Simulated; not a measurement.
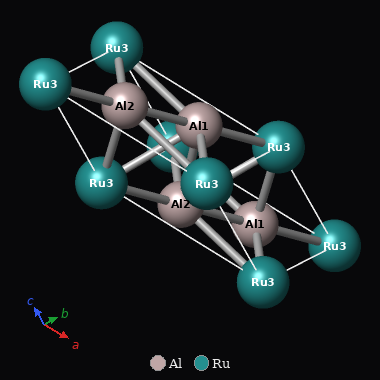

The system is Al2Ru (I4/mmm, No. 139; 3 atoms in the cell); the picture shows the reference structure. The energy is mapped over volume and a fixed ferromagnetic moment. Coordinates scanned: (1) volume per atom; (2) total spin moment of the cell, held fixed. Nothing is relaxed (shape and fractional coordinates fixed). The grid has 5 × 7 points. Points are written as (first, second). Energies are in meV/atom, from the lowest grid point. The moment is held fixed and parallel; antiferromagnetic orders weren't tried. All numbers below come from an electronic-structure code, DFT PBEsol, scalar-relativistic, plane waves, PAW. Settings: cutoff 420 eV, k-mesh 20×20×20, gaussian smearing 0.15 eV.

Its coordinates:

```yaml
crystal:
  lattice:
    - [-1.56064, 1.56064, 4.21104]
    - [1.56064, -1.56064, 4.21104]
    - [1.56064, 1.56064, -4.21104]
  atoms:
    - { symbol: Al, position: [0.65908, 0.65908, 0.00000] }
    - { symbol: Al, position: [0.34092, 0.34092, 0.00000] }
    - { symbol: Ru, position: [0.00000, 0.00000, 0.00000] }
```

Range: volume per atom from 10.26 to 17.09 Å³; total spin moment of the cell, held fixed from 0.00 to 1.50 μB.

**Predict the map.**

The lowest grid point is at (13.68 Å³, 0.00 μB). It lies on the edge of the map, which is a mirror line here (the non-magnetic state). The highest grid point, (10.26 Å³, 1.50 μB), lies 1321 meV/atom above the lowest.

| second ↓, first → | 10.26 | 11.97 | 13.68 | 15.38 | 17.09 |
| --- | --- | --- | --- | --- | --- |
| 1.50 | 1321 | 586 | 357 | 391 | 564 |
| 1.25 | 1182 | 473 | 265 | 317 | 503 |
| 1.00 | 1066 | 378 | 188 | 254 | 452 |
| 0.75 | 969 | 297 | 121 | 200 | 408 |
| 0.50 | 889 | 230 | 66 | 154 | 370 |
| 0.25 | 833 | 180 | 22 | 117 | 340 |
| 0.00 | 807 | 154 | 0 | 99 | 325 |

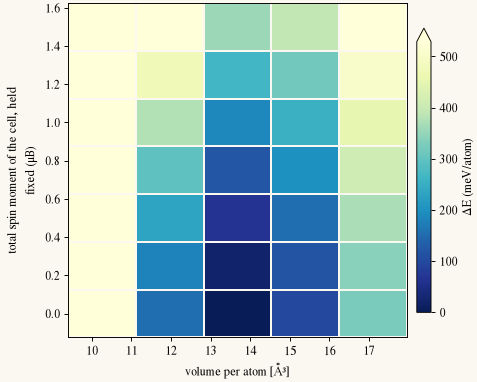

In the figure: one coloured cell a grid point, one colour for all values above the top of the scale.

The whole map (35 points run) took 14 min on 4 threads of Intel(R) Xeon(R) Platinum 8259CL CPU @ 2.50GHz (Skylake/Cascade Lake), on a shared host.

PAW datasets: the set soft_1.
